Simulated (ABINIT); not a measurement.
## Geometry relaxation, with input and output: Ta (part 2 of 2)

The same run, continued: Ta (Fm-3m, 1 atom in the cell); Kohn-Sham DFT of a periodic cell, PBEsol, PseudoDojo NC SR PBEsol v0.4.1 standard, no spin polarisation (ABINIT 10.8.3); cutoff 789.13 eV, 8×8×8 k-mesh, fermi-dirac of 0.05 eV. The structure derives from an entry of the Crystallography Open Database.

Geometry of the input (Å; fractional positions):
```
0.0000  2.1100  2.1100
2.1100  0.0000  2.1100
2.1100  2.1100  0.0000
Ta 0.0000  0.0000  0.0000
```

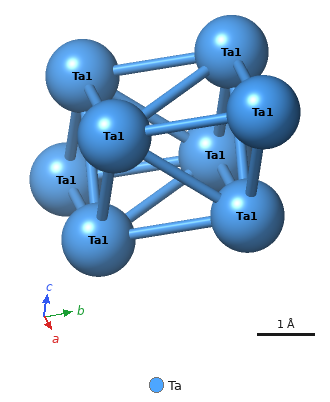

Fig. 1: The geometry at step 2 of the log (ball-and-stick view of the cell of the calculation, seen at an oblique angle; atoms are numbered from 1 in the order of the input).

Log, continued:
```
---OUTPUT-----------------------------------------------------------------------

 Cartesian coordinates (xcart) [bohr]
  0.00000000000000E+00  0.00000000000000E+00  0.00000000000000E+00
 Reduced coordinates (xred)
  0.00000000000000E+00  0.00000000000000E+00  0.00000000000000E+00
 Cartesian forces (fcart) [Ha/bohr]; max,rms= 0.00000E+00 0.00000E+00 (free atoms)
 -0.00000000000000E+00 -0.00000000000000E+00 -0.00000000000000E+00
 Gradient of E wrt nuclear positions in reduced coordinates (gred)
  0.00000000000000E+00  0.00000000000000E+00  0.00000000000000E+00
 Scale of Primitive Cell (acell) [bohr]
  5.61316845698806E+00  5.61316845698806E+00  5.61316845698806E+00
 Real space primitive translations (rprimd) [bohr]
  0.00000000000000E+00  3.96910947987869E+00  3.96910947987869E+00
  3.96910947987869E+00  0.00000000000000E+00  3.96910947987869E+00
  3.96910947987869E+00  3.96910947987869E+00  0.00000000000000E+00
 Unitary Cell Volume (ucvol) [Bohr^3]=  1.25057352496989E+02
 Angles (23,13,12)= [degrees]
  6.00000000000000E+01  6.00000000000000E+01  6.00000000000000E+01
 Lengths [Bohr]
  5.61316845698806E+00  5.61316845698806E+00  5.61316845698806E+00
 Stress tensor in cartesian coordinates (strten) [Ha/bohr^3]
  6.51324986539782E-05  0.00000000000000E+00  0.00000000000000E+00
  0.00000000000000E+00  6.51324986539713E-05  0.00000000000000E+00
  0.00000000000000E+00  0.00000000000000E+00  6.51324986539713E-05
 Total energy (etotal) [Ha]= -6.50714067016798E+01

 Difference of energy with previous step (new-old):
           Absolute (Ha)=-1.88660E-04
           Relative     =-2.89928E-06

--- Iteration: ( 3/50) Internal Cycle: (1/1)
--------------------------------------------------------------------------------

---SELF-CONSISTENT-FIELD CONVERGENCE--------------------------------------------

--- !BeginCycle
iteration_state: {dtset: 1, itime: 3, icycle: 1, }
solver: {iscf: 7, nstep: 80, nline: 4, wfoptalg: 0, }
tolerances: {tolvrs: 1.00E-12, }
...

     iter   Etot(hartree)      deltaE(h)  residm     vres2
 ETOT  1  -65.071203880940    -6.507E+01 1.763E-06 1.313E+00
 ETOT  2  -65.071437140865    -2.333E-04 2.408E-07 4.878E-02
 ETOT  3  -65.071447148415    -1.001E-05 7.612E-07 2.068E-04
 ETOT  4  -65.071447178326    -2.991E-08 1.214E-08 1.276E-06
 ETOT  5  -65.071447178488    -1.621E-10 2.971E-09 3.963E-09
 ETOT  6  -65.071447178489    -9.948E-13 1.442E-09 3.880E-12
 ETOT  7  -65.071447178488     4.832E-13 6.398E-10 2.726E-15

 At SCF step    7       vres2   =  2.73E-15 < tolvrs=  1.00E-12 =>converged.

 Cartesian components of stress tensor (hartree/bohr^3)
  sigma(1 1)= -9.08113852E-07  sigma(3 2)=  0.00000000E+00
  sigma(2 2)= -9.08113852E-07  sigma(3 1)=  0.00000000E+00
  sigma(3 3)= -9.08113852E-07  sigma(2 1)=  0.00000000E+00

--- !ResultsGS
iteration_state: {dtset: 1, itime: 3, icycle: 1, }
comment   : Summary of ground state results
lattice_vectors:
- [  0.0000000,   3.9558150,   3.9558150, ]
- [  3.9558150,   0.0000000,   3.9558150, ]
- [  3.9558150,   3.9558150,   0.0000000, ]
lattice_lengths: [   5.59437,    5.59437,    5.59437, ]
lattice_angles: [ 60.000,  60.000,  60.000, ] # degrees, (23, 13, 12)
lattice_volume:   1.2380492E+02
convergence: {deltae:  4.832E-13, res2:  2.726E-15, residm:  6.398E-10, diffor: null, }
etotal    :  -6.50714472E+01
entropy   :   0.00000000E+00
fermie    :   4.94927843E-01
cartesian_stress_tensor: # hartree/bohr^3
- [ -9.08113852E-07,   0.00000000E+00,   0.00000000E+00, ]
- [  0.00000000E+00,  -9.08113852E-07,   0.00000000E+00, ]
- [  0.00000000E+00,   0.00000000E+00,  -9.08113852E-07, ]
pressure_GPa:   2.6718E-02
xred      :
- [  0.0000E+00,   0.0000E+00,   0.0000E+00, Ta]
cartesian_forces: # hartree/bohr
- [ -0.00000000E+00,  -0.00000000E+00,  -0.00000000E+00, ]
force_length_stats: {min:   0.00000000E+00, max:   0.00000000E+00, mean:   0.00000000E+00, }
...

 Integrated electronic density in atomic spheres:
 ------------------------------------------------
 Atom  Sphere_radius  Integrated_density
    1        2.00000          9.25377756

---OUTPUT-----------------------------------------------------------------------

 Cartesian coordinates (xcart) [bohr]
  0.00000000000000E+00  0.00000000000000E+00  0.00000000000000E+00
 Reduced coordinates (xred)
  0.00000000000000E+00  0.00000000000000E+00  0.00000000000000E+00
 Cartesian forces (fcart) [Ha/bohr]; max,rms= 0.00000E+00 0.00000E+00 (free atoms)
 -0.00000000000000E+00 -0.00000000000000E+00 -0.00000000000000E+00
 Gradient of E wrt nuclear positions in reduced coordinates (gred)
  0.00000000000000E+00  0.00000000000000E+00  0.00000000000000E+00
 Scale of Primitive Cell (acell) [bohr]
  5.59436722297339E+00  5.59436722297339E+00  5.59436722297339E+00
 Real space primitive translations (rprimd) [bohr]
  0.00000000000000E+00  3.95581499981224E+00  3.95581499981224E+00
  3.95581499981224E+00  0.00000000000000E+00  3.95581499981224E+00
  3.95581499981224E+00  3.95581499981224E+00  0.00000000000000E+00
 Unitary Cell Volume (ucvol) [Bohr^3]=  1.23804922997763E+02
 Angles (23,13,12)= [degrees]
  6.00000000000000E+01  6.00000000000000E+01  6.00000000000000E+01
 Lengths [Bohr]
  5.59436722297339E+00  5.59436722297339E+00  5.59436722297339E+00
 Stress tensor in cartesian coordinates (strten) [Ha/bohr^3]
 -9.08113852268744E-07  0.00000000000000E+00  0.00000000000000E+00
  0.00000000000000E+00 -9.08113852261805E-07  0.00000000000000E+00
  0.00000000000000E+00  0.00000000000000E+00 -9.08113852258335E-07
 Total energy (etotal) [Ha]= -6.50714471784885E+01

 Difference of energy with previous step (new-old):
           Absolute (Ha)=-4.04768E-05
           Relative     =-6.22037E-07

--- Iteration: ( 4/50) Internal Cycle: (1/1)
--------------------------------------------------------------------------------

---SELF-CONSISTENT-FIELD CONVERGENCE--------------------------------------------

--- !BeginCycle
iteration_state: {dtset: 1, itime: 4, icycle: 1, }
solver: {iscf: 7, nstep: 80, nline: 4, wfoptalg: 0, }
tolerances: {tolvrs: 1.00E-12, }
...

     iter   Etot(hartree)      deltaE(h)  residm     vres2
 ETOT  1  -65.071447141840    -6.507E+01 1.532E-09 2.427E-04
 ETOT  2  -65.071447184577    -4.274E-08 4.322E-11 8.660E-06
 ETOT  3  -65.071447186358    -1.781E-09 1.365E-10 4.155E-08
 ETOT  4  -65.071447186365    -6.182E-12 1.660E-11 2.265E-10
 ETOT  5  -65.071447186365    -1.421E-13 2.502E-13 7.682E-13

 At SCF step    5       vres2   =  7.68E-13 < tolvrs=  1.00E-12 =>converged.

 Cartesian components of stress tensor (hartree/bohr^3)
  sigma(1 1)=  4.51719676E-09  sigma(3 2)=  0.00000000E+00
  sigma(2 2)=  4.51719675E-09  sigma(3 1)=  0.00000000E+00
  sigma(3 3)=  4.51719676E-09  sigma(2 1)=  0.00000000E+00

--- !ResultsGS
iteration_state: {dtset: 1, itime: 4, icycle: 1, }
comment   : Summary of ground state results
lattice_vectors:
- [  0.0000000,   3.9559960,   3.9559960, ]
- [  3.9559960,   0.0000000,   3.9559960, ]
- [  3.9559960,   3.9559960,   0.0000000, ]
lattice_lengths: [   5.59462,    5.59462,    5.59462, ]
lattice_angles: [ 60.000,  60.000,  60.000, ] # degrees, (23, 13, 12)
lattice_volume:   1.2382192E+02
convergence: {deltae: -1.421E-13, res2:  7.682E-13, residm:  2.502E-13, diffor: null, }
etotal    :  -6.50714472E+01
entropy   :   0.00000000E+00
fermie    :   4.94847311E-01
cartesian_stress_tensor: # hartree/bohr^3
- [  4.51719676E-09,   0.00000000E+00,   0.00000000E+00, ]
- [  0.00000000E+00,   4.51719675E-09,   0.00000000E+00, ]
- [  0.00000000E+00,   0.00000000E+00,   4.51719676E-09, ]
pressure_GPa:  -1.3290E-04
xred      :
- [  0.0000E+00,   0.0000E+00,   0.0000E+00, Ta]
cartesian_forces: # hartree/bohr
- [ -0.00000000E+00,  -0.00000000E+00,  -0.00000000E+00, ]
force_length_stats: {min:   0.00000000E+00, max:   0.00000000E+00, mean:   0.00000000E+00, }
...

 Integrated electronic density in atomic spheres:
 ------------------------------------------------
 Atom  Sphere_radius  Integrated_density
    1        2.00000          9.25397836

---OUTPUT-----------------------------------------------------------------------

 Cartesian coordinates (xcart) [bohr]
  0.00000000000000E+00  0.00000000000000E+00  0.00000000000000E+00
 Reduced coordinates (xred)
  0.00000000000000E+00  0.00000000000000E+00  0.00000000000000E+00
 Cartesian forces (fcart) [Ha/bohr]; max,rms= 0.00000E+00 0.00000E+00 (free atoms)
 -0.00000000000000E+00 -0.00000000000000E+00 -0.00000000000000E+00
 Gradient of E wrt nuclear positions in reduced coordinates (gred)
  0.00000000000000E+00  0.00000000000000E+00  0.00000000000000E+00
 Scale of Primitive Cell (acell) [bohr]
  5.59462320180877E+00  5.59462320180877E+00  5.59462320180877E+00
 Real space primitive translations (rprimd) [bohr]
  0.00000000000000E+00  3.95599600418258E+00  3.95599600418258E+00
  3.95599600418258E+00  0.00000000000000E+00  3.95599600418258E+00
  3.95599600418258E+00  3.95599600418258E+00  0.00000000000000E+00
 Unitary Cell Volume (ucvol) [Bohr^3]=  1.23821918426658E+02
 Angles (23,13,12)= [degrees]
  6.00000000000000E+01  6.00000000000000E+01  6.00000000000000E+01
 Lengths [Bohr]
  5.59462320180877E+00  5.59462320180878E+00  5.59462320180878E+00
 Stress tensor in cartesian coordinates (strten) [Ha/bohr^3]
  4.51719676247686E-09  0.00000000000000E+00  0.00000000000000E+00
  0.00000000000000E+00  4.51719674512963E-09  0.00000000000000E+00
  0.00000000000000E+00  0.00000000000000E+00  4.51719675900741E-09
 Total energy (etotal) [Ha]= -6.50714471863648E+01

 Difference of energy with previous step (new-old):
           Absolute (Ha)=-7.87628E-09
           Relative     =-1.21041E-10

 At Broyd/MD step   4, gradients are converged :
  max grad (force/stress) = 4.5172E-07 < tolmxf= 2.0000E-05 ha/bohr (free atoms)

================================================================================

 ----iterations are completed or convergence reached----

 Mean square residual over all n,k,spin=   17.962E-16; max=  25.022E-14
 reduced coordinates (array xred) for    1 atoms
       0.000000000000      0.000000000000      0.000000000000
 rms dE/dt=  0.0000E+00; max dE/dt=  0.0000E+00; dE/dt below (all hartree)
    1       0.000000000000      0.000000000000      0.000000000000

 cartesian coordinates (angstrom) at end:
    1      0.00000000000000     0.00000000000000     0.00000000000000

 cartesian forces (hartree/bohr) at end:
    1     -0.00000000000000    -0.00000000000000    -0.00000000000000
 frms,max,avg= 0.0000000E+00 0.0000000E+00   0.000E+00  0.000E+00  0.000E+00 h/b

 cartesian forces (eV/Angstrom) at end:
    1     -0.00000000000000    -0.00000000000000    -0.00000000000000
 frms,max,avg= 0.0000000E+00 0.0000000E+00   0.000E+00  0.000E+00  0.000E+00 e/A
 length scales=  5.594623201809  5.594623201809  5.594623201809 bohr
              =  2.960547099978  2.960547099978  2.960547099978 angstroms
 Fermi (or HOMO) energy (hartree) =   0.49485   Average Vxc (hartree)=  -0.48292
 Eigenvalues (hartree) for nkpt=  29  k points:
 kpt#   1, nband= 11, wtk=  0.00195, kpt=  0.0000  0.0000  0.0000 (reduced coord)
  -1.98665   -0.73497   -0.73497   -0.73497    0.19385    0.51172    0.51172    0.51172
   0.62501    0.62501    0.94522
      occupation numbers for kpt#   1
   2.00000    2.00000    2.00000    2.00000    2.00000    0.00021    0.00021    0.00021
   0.00000    0.00000    0.00000
 prteigrs : prtvol=0 or 1, do not print more k-points.

--- !EnergyTerms
iteration_state     : {dtset: 1, itime: 4, icycle: 1, }
comment             : Components of total free energy in Hartree
kinetic             :  1.71097483775089E+01
hartree             :  7.42492600012773E+00
xc                  : -1.46894734311084E+01
Ewald energy        : -4.89662836935384E+01
psp_core            :  2.27909148990567E+00
local_psp           : -3.27851505206591E+01
non_local_psp       :  4.55628480068134E+00
internal            : -6.50708569770822E+01
'-kT*entropy'       : -5.90209282535404E-04
total_energy        : -6.50714471863648E+01
total_energy_eV     : -1.77068428297313E+03
band_energy         : -6.43953789318944E+00
...

 Cartesian components of stress tensor (hartree/bohr^3)
  sigma(1 1)=  4.51719676E-09  sigma(3 2)=  0.00000000E+00
  sigma(2 2)=  4.51719675E-09  sigma(3 1)=  0.00000000E+00
  sigma(3 3)=  4.51719676E-09  sigma(2 1)=  0.00000000E+00

-Cartesian components of stress tensor (GPa)         [Pressure= -1.3290E-04 GPa]
- sigma(1 1)=  1.32900517E-04  sigma(3 2)=  0.00000000E+00
- sigma(2 2)=  1.32900517E-04  sigma(3 1)=  0.00000000E+00
- sigma(3 3)=  1.32900517E-04  sigma(2 1)=  0.00000000E+00

== END DATASET(S) ==============================================================
================================================================================

 -outvars: echo values of variables after computation  --------
            acell      5.5946232018E+00  5.5946232018E+00  5.5946232018E+00 Bohr
           etotal     -6.5071447186E+01
            fcart     -0.0000000000E+00 -0.0000000000E+00 -0.0000000000E+00
            rprim      0.0000000000E+00  7.0710678119E-01  7.0710678119E-01
                       7.0710678119E-01  0.0000000000E+00  7.0710678119E-01
                       7.0710678119E-01  7.0710678119E-01  0.0000000000E+00
           strten      4.5171967625E-09  4.5171967451E-09  4.5171967590E-09
                       0.0000000000E+00  0.0000000000E+00  0.0000000000E+00
 Calculation completed.
```

Trajectory as extended XYZ (Å, eV, eV/Å), 4 frames, from step=0 to step=3:
```
1
Lattice="0.0000 2.1100 2.1100 2.1100 0.0000 2.1100 2.1100 2.1100 0.0000" Properties=species:S:1:pos:R:3:forces:R:3 step=0 energy=-1770.67805
Ta    0.0000    0.0000    0.0000    0.0000   0.0000   0.0000
1
Lattice="0.0000 2.1004 2.1004 2.1004 0.0000 2.1004 2.1004 2.1004 0.0000" Properties=species:S:1:pos:R:3:forces:R:3 step=1 energy=-1770.68318
Ta    0.0000    0.0000    0.0000    0.0000   0.0000   0.0000
1
Lattice="0.0000 2.0933 2.0933 2.0933 0.0000 2.0933 2.0933 2.0933 0.0000" Properties=species:S:1:pos:R:3:forces:R:3 step=2 energy=-1770.68428
Ta    0.0000    0.0000    0.0000    0.0000   0.0000   0.0000
1
Lattice="0.0000 2.0934 2.0934 2.0934 0.0000 2.0934 2.0934 2.0934 0.0000" Properties=species:S:1:pos:R:3:forces:R:3 step=3 energy=-1770.68428
Ta    0.0000    0.0000    0.0000    0.0000   0.0000   0.0000
```

Hardware: 4 MPI ranks of Arm Neoverse V1. The command was `mpirun --bind-to none -np 4 abinit run.abi > log 2>&1`.
